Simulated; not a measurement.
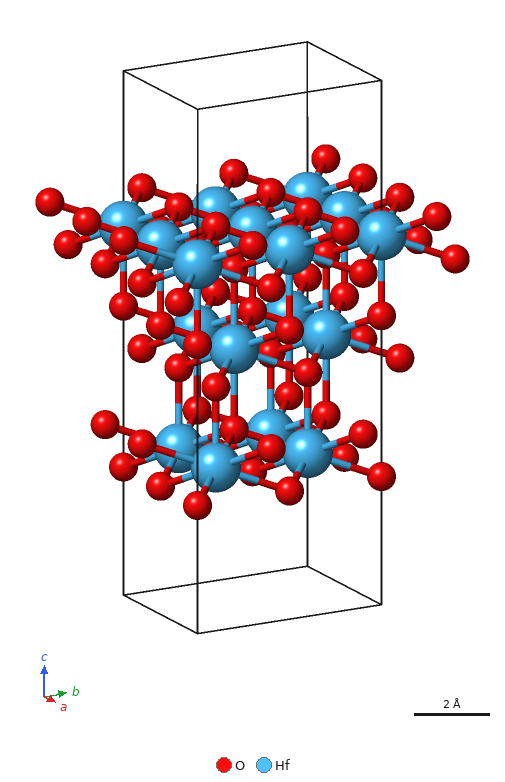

Figure 1. The starting structure (ball-and-stick view of the cell of the calculation, with the vacuum cut short, seen slightly off an axis; bonded neighbours outside the cell are drawn too). An atom can appear more than once, as a periodic image.

## HfO2: geometry relaxation (part 1 of 3)

System: HfO2 (slab, 36 atoms in the cell).
Method: DFT PBE+D3(BJ), scalar-relativistic, plane waves, PAW, no spin polarisation.

The structure derives from an entry of the Crystallography Open Database. The input holds or restrains some coordinates. It belongs to a series of runs on one base structure; here: clean slab, lower planes held.

## The input
```yaml
crystal:
  lattice:
    - [7.1741418983, 0.0, 0.0]
    - [-3.5870709491, 6.2129891342, 0.0]
    - [0.0, 0.0, 23.3220779138]
  atoms:
    - { symbol: O, position: [0.5, 0.5, 0.3430226084] }
    - { symbol: O, position: [0.5, 0.0, 0.3430226084] }
    - { symbol: O, position: [0.0, 0.5, 0.3430226084] }
    - { symbol: O, position: [0.0, 0.0, 0.3430226084] }
    - { symbol: Hf, position: [0.3333333333, 0.1666666667, 0.3744180867] }
    - { symbol: Hf, position: [0.3333333333, 0.6666666667, 0.3744180867] }
    - { symbol: Hf, position: [0.8333333333, 0.1666666667, 0.3744180867] }
    - { symbol: Hf, position: [0.8333333333, 0.6666666667, 0.3744180867] }
    - { symbol: O, position: [0.6666666667, 0.3333333333, 0.4058135651] }
    - { symbol: O, position: [0.6666666667, 0.8333333333, 0.4058135651] }
    - { symbol: O, position: [0.1666666667, 0.3333333333, 0.4058135651] }
    - { symbol: O, position: [0.1666666667, 0.8333333333, 0.4058135651] }
    - { symbol: O, position: [0.8333333333, 0.6666666667, 0.4686045217] }
    - { symbol: O, position: [0.8333333333, 0.1666666667, 0.4686045217] }
    - { symbol: O, position: [0.3333333333, 0.6666666667, 0.4686045217] }
    - { symbol: O, position: [0.3333333333, 0.1666666667, 0.4686045217] }
    - { symbol: Hf, position: [0.6666666667, 0.3333333333, 0.5] }
    - { symbol: Hf, position: [0.6666666667, 0.8333333333, 0.5] }
    - { symbol: Hf, position: [0.1666666667, 0.3333333333, 0.5] }
    - { symbol: Hf, position: [0.1666666667, 0.8333333333, 0.5] }
    - { symbol: O, position: [0.0, 0.5, 0.5313954783] }
    - { symbol: O, position: [0.0, 0.0, 0.5313954783] }
    - { symbol: O, position: [0.5, 0.5, 0.5313954783] }
    - { symbol: O, position: [0.5, 0.0, 0.5313954783] }
    - { symbol: O, position: [0.1666666667, 0.8333333333, 0.5941864349] }
    - { symbol: O, position: [0.1666666667, 0.3333333333, 0.5941864349] }
    - { symbol: O, position: [0.6666666667, 0.8333333333, 0.5941864349] }
    - { symbol: O, position: [0.6666666667, 0.3333333333, 0.5941864349] }
    - { symbol: Hf, position: [0.0, 0.5, 0.6255819133] }
    - { symbol: Hf, position: [0.0, 0.0, 0.6255819133] }
    - { symbol: Hf, position: [0.5, 0.5, 0.6255819133] }
    - { symbol: Hf, position: [0.5, 0.0, 0.6255819133] }
    - { symbol: O, position: [0.3333333333, 0.6666666667, 0.6569773916] }
    - { symbol: O, position: [0.3333333333, 0.1666666667, 0.6569773916] }
    - { symbol: O, position: [0.8333333333, 0.6666666667, 0.6569773916] }
    - { symbol: O, position: [0.8333333333, 0.1666666667, 0.6569773916] }
basis:
  ecutwfc: 420
kpoints:
  mp_grid: { grid: [3, 3, 1] }
hamiltonian:
  xc: pbe
  dispersion: d3bj
scf:
  occupations: { method: gaussian, width: 0.05 }
output:
  forces: true
  eigenvalues: true
  write_density: true
  write_potential: true
  elf: true
  volumetric_format: npy
relax:
  adjacent_minimum: "off"
  f_tol: 0.03
  max_steps: 70
  constraints: [{ sites: [0, 1, 2, 3, 4, 5, 6, 7, 8, 9, 10, 11, 12, 13, 14, 15] }]
efield:
  axis: 3
  dipole_correction: true
  ramp_width: 0.04
```

Run on 4 threads of Arm Neoverse V1, 24 GiB of memory available, shared host.

Launch command:
```bash
dft run input.yaml --threads 4 --pin off --max-ram 10240MiB --backend cpu --events-out ev --progress --plain --runs-dir out
```

## Log
```
Engine: dft, aarch64-unknown-linux-gnu
Pseudopotentials: kind: paw
Pseudopotential: O, paw, valence charge 6, recommended cutoff 420 eV (normal), O.paw
Pseudopotential: Hf, paw, valence charge 26, recommended cutoff 420 eV (normal), Hf.paw
Functional definition: PBE
  parameter kappa = 0.804
  parameter beta = 0.06672455060314922
  exchange = pbe_x(kappa = kappa, mu = beta*pi^2/3)
  correlation = pbe_c(beta = beta)
Crystal: 36 atoms, lattice volume = 1039.532 Å³
Basis set: ecut = 420 eV, 20243 PW (Γ), exchange–correlation on 96×96×320 points (8 copies of the dense FFT grid, shifted against one another)
Bands: 274, of which v1, the nominal top of the filled ones, is band 228 counted from 1 (227 counted from 0)
Symmetry: 24 space group operations
k-points: 3 of 9 (time reversal used)
Non-local potential: O, projectors of the file, l = 0: 2, l = 1: 2, l = 2: 1
Non-local potential: Hf, projectors of the file, l = 0: 3, l = 1: 2, l = 2: 2, l = 3: 3
PAW form: soft (Blöchl's): semilocal exchange-correlation on the pseudo side does not see the compensation charge
PAW one-centre angular grid: O, 110 points (default); XC on 64 Gauss nodes
PAW one-centre angular grid: Hf, 590 points (default); XC on 64 Gauss nodes
Initial density: superposition of atomic densities (neutral atoms: chi_scale 0, normalization atom), corrected by the library's trained network
Initial wavefunctions: pseudopotential atomic-orbital guess
Functional: x = pbe(κ = 0.804, μ = 0.2195149727645171), c = pbe(β = 0.06672455060314922)
SCF iter   1: F=—  HF=-202338.325710 eV  |F-HF|=—  |Δ(HF+E_count)|=         —  Δρ=2.63e-3  dr2=7.05e-2  ethr=1.77e-3  p=0.000 e·Å  D=3.68e-14 V/Å  ΔV_dip=-0.00 eV  dr2_dipole=5.23e-9  V_vac-E_F(+/−)=4.26/4.26 eV  ⟨swp⟩=6.7  Hψ=3269  notcnv=0  defer=17
efield: sawtooth ramp at fractional position 0.9800 (placed from the atoms, in the widest stretch of the axis that holds none; the zero of the levels goes with the place), width 0.0400; the density the first Hamiltonian is built on has a dipole p = 0.000 e·Å; the dipole correction subtracts the counter field D = 3.68e-14 V/Å, which shifts the + side's vacuum level by -0.00 eV against the − side's; the planar-averaged density in the ramp window peaks in size at 2.4e-5 e/Å³
preconditioner: auto → Resta (q_TF=auto, 2.378 Å⁻¹)  ε∞=2.9  [insulator: Δε(μ)=4.257 eV  Ē_g=17.540 eV  σ=0.050 eV  W_gap=1.00  n_scr=226 (ndim 8)  ℏωp=23.9 eV  f_vac=0.591  D(μ)=0.00/eV (n_scr^D=0)  ε∞_Penn≈2.9  vacuum switching on, ρ_ref=2.2e-2 e/Å³]
SCF iter   2: F=—  HF=-202338.351036 eV  |F-HF|=—  |Δ(HF+E_count)|=   2.53e-2  Δρ=1.52e-3  dr2=1.42e-2  ethr=1.55e-5  p=0.000 e·Å  D=7.49e-6 V/Å  ΔV_dip=-0.00 eV  dr2_dipole=5.08e-9  V_vac-E_F(+/−)=4.29/4.29 eV  ⟨swp⟩=3.0  Hψ=1761  notcnv=0  defer=89
SCF iter   3: F=—  HF=-202338.352161 eV  |F-HF|=—  |Δ(HF+E_count)|=   1.12e-3  Δρ=6.01e-4  dr2=2.81e-3  ethr=3.12e-6  p=0.000 e·Å  D=1.70e-6 V/Å  ΔV_dip=-0.00 eV  dr2_dipole=1.73e-10  V_vac-E_F(+/−)=4.30/4.30 eV  ⟨swp⟩=2.0  Hψ=1230  notcnv=0  defer=89
SCF iter   4: F=—  HF=-202338.353889 eV  |F-HF|=—  |Δ(HF+E_count)|=   1.73e-3  Δρ=2.59e-4  dr2=5.25e-4  ethr=6.16e-7  p=-0.000 e·Å  D=-1.54e-6 V/Å  ΔV_dip=0.00 eV  dr2_dipole=2.06e-10  V_vac-E_F(+/−)=4.31/4.31 eV  ⟨swp⟩=2.3  Hψ=1213  notcnv=0  defer=89
SCF iter   5: F=—  HF=-202338.354107 eV  |F-HF|=—  |Δ(HF+E_count)|=   2.18e-4  Δρ=8.47e-5  dr2=6.89e-5  ethr=1.15e-7  p=-0.000 e·Å  D=-2.76e-7 V/Å  ΔV_dip=0.00 eV  dr2_dipole=8.08e-12  V_vac-E_F(+/−)=4.30/4.30 eV  ⟨swp⟩=2.3  Hψ=1394  notcnv=0  defer=89
SCF iter   6: F=-202338.354135 eV  HF=-202338.354126 eV  |F-HF|=8.51e-6  |Δ(HF+E_count)|=   1.92e-5  Δρ=3.00e-5  dr2=8.95e-6  ethr=4.93e-9  p=0.000 e·Å  D=2.74e-7 V/Å  ΔV_dip=-0.00 eV  dr2_dipole=5.85e-12  V_vac-E_F(+/−)=4.30/4.30 eV  ⟨swp⟩=23.7  Hψ=10300  notcnv=0
SCF 1 converged in 6 iterations: F = -202338.354135 eV  dr2 = 8.95e-6
  greatest PAW one-centre occupation: 0.999 electrons in one spin orbital (limit 2), on the Hf atom at site 19 (counted from 0), in its partial waves of l = 3
relax step   1: F+E_penalty+E_count = -202338.35413492 eV  Δ(F+E_penalty+E_count) = +0.000e0 eV  max|allowed force component| = 9.165e-1 eV/Å  Δτ_max = 0.0000 Å  (6 SCF iters, dr2 threshold 2.25e-5 eV, accepted)
Initial density: handed on by an earlier stage of this run
Initial wavefunctions: those handed on with the density
iter 1 solved again at ethr=7.98e-5 eV; its pass at ethr=3.10e-3 eV (dr2=3.64e-1 eV) is discarded
SCF iter   1: F=—  HF=-202338.588296 eV  |F-HF|=—  |Δ(HF+E_count)|=         —  Δρ=3.57e-3  dr2=3.63e-1  ethr=7.98e-5  p=0.000 e·Å  D=1.10e-7 V/Å  ΔV_dip=-0.00 eV  dr2_dipole=6.32e-2  V_vac-E_F(+/−)=4.34/4.34 eV  ⟨swp⟩=2.0  Hψ=2168  notcnv=0  defer=113
efield: sawtooth ramp at fractional position 0.9800 (handed on by an earlier solve), width 0.0400; the density the first Hamiltonian is built on has a dipole p = 0.000 e·Å; the dipole correction subtracts the counter field D = 1.10e-7 V/Å, which shifts the + side's vacuum level by -0.00 eV against the − side's; the planar-averaged density in the ramp window peaks in size at 2.1e-6 e/Å³
preconditioner: auto → Resta (q_TF=auto, 2.378 Å⁻¹)  ε∞=2.9  [insulator: Δε(μ)=4.211 eV  Ē_g=17.558 eV  σ=0.050 eV  W_gap=1.00  n_scr=226 (ndim 8)  ℏωp=23.9 eV  f_vac=0.591  D(μ)=0.00/eV (n_scr^D=0)  ε∞_Penn≈2.9  vacuum switching on, ρ_ref=2.2e-2 e/Å³]
SCF iter   2: F=—  HF=-202338.473153 eV  |F-HF|=—  |Δ(HF+E_count)|=   1.15e-1  Δρ=2.03e-3  dr2=6.41e-2  ethr=7.97e-5  p=-0.172 e·Å  D=-2.99e-2 V/Å  ΔV_dip=0.70 eV  dr2_dipole=1.63e-3  V_vac-E_F(+/−)=4.88/4.19 eV  ⟨swp⟩=3.7  Hψ=1983  notcnv=0  defer=113
SCF iter   3: F=—  HF=-202338.454691 eV  |F-HF|=—  |Δ(HF+E_count)|=   1.85e-2  Δρ=1.38e-3  dr2=2.17e-2  ethr=1.41e-5  p=-0.211 e·Å  D=-3.68e-2 V/Å  ΔV_dip=0.86 eV  dr2_dipole=1.44e-3  V_vac-E_F(+/−)=5.07/4.22 eV  ⟨swp⟩=3.0  Hψ=1296  notcnv=0  defer=113
SCF iter   4: F=—  HF=-202338.451868 eV  |F-HF|=—  |Δ(HF+E_count)|=   2.82e-3  Δρ=3.93e-4  dr2=1.57e-3  ethr=4.75e-6  p=-0.235 e·Å  D=-4.10e-2 V/Å  ΔV_dip=0.96 eV  dr2_dipole=9.27e-7  V_vac-E_F(+/−)=5.14/4.19 eV  ⟨swp⟩=2.0  Hψ=1344  notcnv=0  defer=113
SCF iter   5: F=—  HF=-202338.451822 eV  |F-HF|=—  |Δ(HF+E_count)|=   4.64e-5  Δρ=1.41e-4  dr2=1.42e-4  ethr=3.45e-7  p=-0.239 e·Å  D=-4.15e-2 V/Å  ΔV_dip=0.97 eV  dr2_dipole=5.60e-7  V_vac-E_F(+/−)=5.16/4.19 eV  ⟨swp⟩=2.7  Hψ=1223  notcnv=0  defer=113
SCF iter   6: F=-202338.451888 eV  HF=-202338.451920 eV  |F-HF|=3.15e-5  |Δ(HF+E_count)|=   9.78e-5  Δρ=6.79e-5  dr2=4.20e-5  ethr=1.15e-8  p=-0.240 e·Å  D=-4.18e-2 V/Å  ΔV_dip=0.98 eV  dr2_dipole=2.61e-9  V_vac-E_F(+/−)=5.16/4.19 eV  ⟨swp⟩=22.3  Hψ=10029  notcnv=0
SCF 2 converged in 6 iterations: F = -202338.451888 eV  dr2 = 4.20e-5
relax step   2: F+E_penalty+E_count = -202338.45188822 eV  Δ(F+E_penalty+E_count) = -9.775e-2 eV  max|allowed force component| = 4.751e-1 eV/Å  Δτ_max = 0.0773 Å  (6 SCF iters, dr2 threshold 5.25e-5 eV, accepted)
SCF iter   1: F=—  HF=-202338.519112 eV  |F-HF|=—  |Δ(HF+E_count)|=         —  Δρ=1.50e-3  dr2=6.40e-2  ethr=1.61e-4  p=-0.240 e·Å  D=-4.18e-2 V/Å  ΔV_dip=0.98 eV  dr2_dipole=8.82e-3  V_vac-E_F(+/−)=5.17/4.19 eV  ⟨swp⟩=2.0  Hψ=1474  notcnv=0  defer=111
efield: sawtooth ramp at fractional position 0.9800 (handed on by an earlier solve), width 0.0400; the density the first Hamiltonian is built on has a dipole p = -0.240 e·Å; the dipole correction subtracts the counter field D = -4.18e-2 V/Å, which shifts the + side's vacuum level by +0.98 eV against the − side's; the planar-averaged density in the ramp window peaks in size at 1.6e-6 e/Å³
preconditioner: auto → Resta (q_TF=auto, 2.378 Å⁻¹)  ε∞=2.9  [insulator: Δε(μ)=4.134 eV  Ē_g=17.598 eV  σ=0.050 eV  W_gap=1.00  n_scr=226 (ndim 8)  ℏωp=23.9 eV  f_vac=0.591  D(μ)=0.00/eV (n_scr^D=0)  ε∞_Penn≈2.9  vacuum switching on, ρ_ref=2.2e-2 e/Å³]
SCF iter   2: F=—  HF=-202338.499023 eV  |F-HF|=—  |Δ(HF+E_count)|=   2.01e-2  Δρ=7.32e-4  dr2=9.54e-3  ethr=1.40e-5  p=-0.176 e·Å  D=-3.06e-2 V/Å  ΔV_dip=0.71 eV  dr2_dipole=2.83e-4  V_vac-E_F(+/−)=4.95/4.24 eV  ⟨swp⟩=2.0  Hψ=1230  notcnv=0  defer=112
SCF iter   3: F=—  HF=-202338.497122 eV  |F-HF|=—  |Δ(HF+E_count)|=   1.90e-3  Δρ=4.60e-4  dr2=2.46e-3  ethr=2.09e-6  p=-0.159 e·Å  D=-2.77e-2 V/Å  ΔV_dip=0.65 eV  dr2_dipole=1.33e-4  V_vac-E_F(+/−)=4.88/4.23 eV  ⟨swp⟩=3.0  Hψ=1286  notcnv=0  defer=112
SCF iter   4: F=—  HF=-202338.496627 eV  |F-HF|=—  |Δ(HF+E_count)|=   4.95e-4  Δρ=1.32e-4  dr2=1.94e-4  ethr=5.39e-7  p=-0.152 e·Å  D=-2.64e-2 V/Å  ΔV_dip=0.62 eV  dr2_dipole=2.62e-7  V_vac-E_F(+/−)=4.85/4.23 eV  ⟨swp⟩=2.0  Hψ=1224  notcnv=0  defer=112
SCF iter   5: F=—  HF=-202338.496605 eV  |F-HF|=—  |Δ(HF+E_count)|=   2.22e-5  Δρ=4.61e-5  dr2=1.43e-5  ethr=4.25e-8  p=-0.150 e·Å  D=-2.62e-2 V/Å  ΔV_dip=0.61 eV  dr2_dipole=2.95e-7  V_vac-E_F(+/−)=4.85/4.23 eV  ⟨swp⟩=3.0  Hψ=1510  notcnv=0  defer=112
SCF iter   6: F=-202338.496610 eV  HF=-202338.496614 eV  |F-HF|=3.69e-6  |Δ(HF+E_count)|=   9.09e-6  Δρ=2.51e-5  dr2=6.24e-6  ethr=3.09e-9  p=-0.150 e·Å  D=-2.61e-2 V/Å  ΔV_dip=0.61 eV  dr2_dipole=3.93e-8  V_vac-E_F(+/−)=4.84/4.23 eV  ⟨swp⟩=22.3  Hψ=9944  notcnv=0
SCF 3 converged in 6 iterations: F = -202338.496610 eV  dr2 = 6.24e-6
relax step   3: F+E_penalty+E_count = -202338.49661010 eV  Δ(F+E_penalty+E_count) = -4.472e-2 eV  max|allowed force component| = 8.547e-2 eV/Å  Δτ_max = 0.0412 Å  (6 SCF iters, dr2 threshold 1.41e-5 eV, accepted)
SCF iter   1: F=—  HF=-202338.501364 eV  |F-HF|=—  |Δ(HF+E_count)|=         —  Δρ=8.49e-4  dr2=6.97e-3  ethr=4.38e-5  p=-0.150 e·Å  D=-2.61e-2 V/Å  ΔV_dip=0.61 eV  dr2_dipole=1.73e-4  V_vac-E_F(+/−)=4.85/4.24 eV  ⟨swp⟩=2.0  Hψ=1477  notcnv=0  defer=109
efield: sawtooth ramp at fractional position 0.9800 (handed on by an earlier solve), width 0.0400; the density the first Hamiltonian is built on has a dipole p = -0.150 e·Å; the dipole correction subtracts the counter field D = -2.61e-2 V/Å, which shifts the + side's vacuum level by +0.61 eV against the − side's; the planar-averaged density in the ramp window peaks in size at 9.0e-7 e/Å³
preconditioner: auto → Resta (q_TF=auto, 2.378 Å⁻¹)  ε∞=2.9  [insulator: Δε(μ)=4.188 eV  Ē_g=17.594 eV  σ=0.050 eV  W_gap=1.00  n_scr=226 (ndim 8)  ℏωp=23.9 eV  f_vac=0.592  D(μ)=0.00/eV (n_scr^D=0)  ε∞_Penn≈2.9  vacuum switching on, ρ_ref=2.2e-2 e/Å³]
SCF iter   2: F=—  HF=-202338.499874 eV  |F-HF|=—  |Δ(HF+E_count)|=   1.49e-3  Δρ=4.22e-4  dr2=1.52e-3  ethr=1.53e-6  p=-0.142 e·Å  D=-2.47e-2 V/Å  ΔV_dip=0.58 eV  dr2_dipole=1.03e-8  V_vac-E_F(+/−)=4.82/4.25 eV  ⟨swp⟩=2.0  Hψ=1229  notcnv=0  defer=109
SCF iter   3: F=—  HF=-202338.499683 eV  |F-HF|=—  |Δ(HF+E_count)|=   1.91e-4  Δρ=2.78e-4  dr2=6.80e-4  ethr=3.34e-7  p=-0.144 e·Å  D=-2.51e-2 V/Å  ΔV_dip=0.58 eV  dr2_dipole=1.35e-5  V_vac-E_F(+/−)=4.83/4.25 eV  ⟨swp⟩=2.0  Hψ=1298  notcnv=0  defer=109
SCF iter   4: F=—  HF=-202338.499584 eV  |F-HF|=—  |Δ(HF+E_count)|=   9.92e-5  Δρ=6.48e-5  dr2=3.25e-5  ethr=1.49e-7  p=-0.142 e·Å  D=-2.48e-2 V/Å  ΔV_dip=0.58 eV  dr2_dipole=4.11e-7  V_vac-E_F(+/−)=4.83/4.25 eV  ⟨swp⟩=2.0  Hψ=1238  notcnv=0  defer=109
SCF iter   5: F=—  HF=-202338.500750 eV  |F-HF|=—  |Δ(HF+E_count)|=   1.17e-3  Δρ=2.59e-5  dr2=5.00e-6  ethr=7.12e-9  p=-0.143 e·Å  D=-2.48e-2 V/Å  ΔV_dip=0.58 eV  dr2_dipole=5.75e-8  V_vac-E_F(+/−)=4.83/4.25 eV  ⟨swp⟩=3.0  Hψ=1637  notcnv=0  defer=109
SCF iter   6: F=—  HF=-202338.500751 eV  |F-HF|=—  |Δ(HF+E_count)|=   4.73e-7  Δρ=8.53e-6  dr2=5.68e-7  ethr=1.10e-9  p=-0.143 e·Å  D=-2.49e-2 V/Å  ΔV_dip=0.58 eV  dr2_dipole=1.09e-8  V_vac-E_F(+/−)=4.83/4.25 eV  ⟨swp⟩=2.0  Hψ=1369  notcnv=0  defer=109
SCF iter   7: F=-202338.500751 eV  HF=-202338.500751 eV  |F-HF|=3.30e-8  |Δ(HF+E_count)|=   6.18e-8  Δρ=3.05e-6  dr2=6.13e-8  ethr=2.19e-11  p=-0.143 e·Å  D=-2.49e-2 V/Å  ΔV_dip=0.58 eV  dr2_dipole=2.08e-10  V_vac-E_F(+/−)=4.83/4.25 eV  ⟨swp⟩=19.0  Hψ=7716  notcnv=0
SCF 4 converged in 7 iterations: F = -202338.500751 eV  dr2 = 6.13e-8
relax step   4: F+E_penalty+E_count = -202338.50075071 eV  Δ(F+E_penalty+E_count) = -4.141e-3 eV  max|allowed force component| = 4.561e-2 eV/Å  Δτ_max = 0.0157 Å  (7 SCF iters, accepted)
```
